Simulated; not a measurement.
The input:

```
crystal:
  lattice:
    - [0.0, 2.2742384991, 2.2742384991]
    - [2.2742384991, 0.0, 2.2742384991]
    - [2.2742384991, 2.2742384991, 0.0]
  atoms:
    - { symbol: Ga, position: [0.0, 0.0, 0.0] }
    - { symbol: "N", position: [0.75, 0.75, 0.75] }
basis:
  ecutwfc: 420
kpoints:
  mp_grid: { grid: [10, 10, 10] }
hamiltonian:
  xc: pbe
scf:
  occupations: { method: gaussian, width: 0.01 }
  n_extra_bands: 12
output:
  eigenvalues: true
  optics: { e_range: [0, 14], sigma: 0.1, nscf_kmesh: { grid: [16, 16, 16] } }
checkpoint:
  read: start.run
  write: ck
  compress: false
  write_wavefunctions: false
  write_every: 100000
```

Run as:
```bash
dft run input.yaml --threads 1 --pin off --max-ram 3072MiB --backend cpu --events-out ev --progress --plain --runs-dir out
```

What does the optical spectrum look like?

The smallest direct gap is 1.54 eV; Im ε reaches a twentieth of its peak at about 1.7 eV. The most prominent peaks of Im ε lie at 7.1 eV (8.5), 8.8 eV (10) and 11.2 eV (8.1). All three diagonal components agree, so the response is isotropic. It absorbs visible light at this level: direct transitions start below the visible range, in the infrared (semilocal gaps are too small, so the true onset lies higher).

Independent particles: no excitons or local fields.

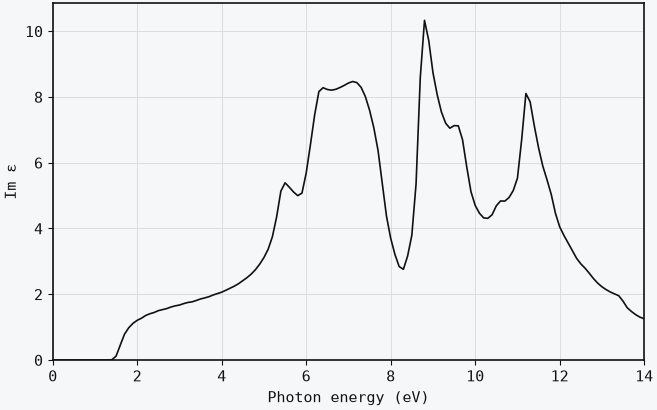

Imaginary part of the dielectric function from interband transitions, 16×16×16 mesh, 0.1 eV broadening.

Run time: the PBE single point behind this (2 atoms in its input) took 21 s of wall time on one thread of Arm Neoverse V1, with a peak memory of 0.61 GiB. The host was shared with other jobs. The program was a development build.
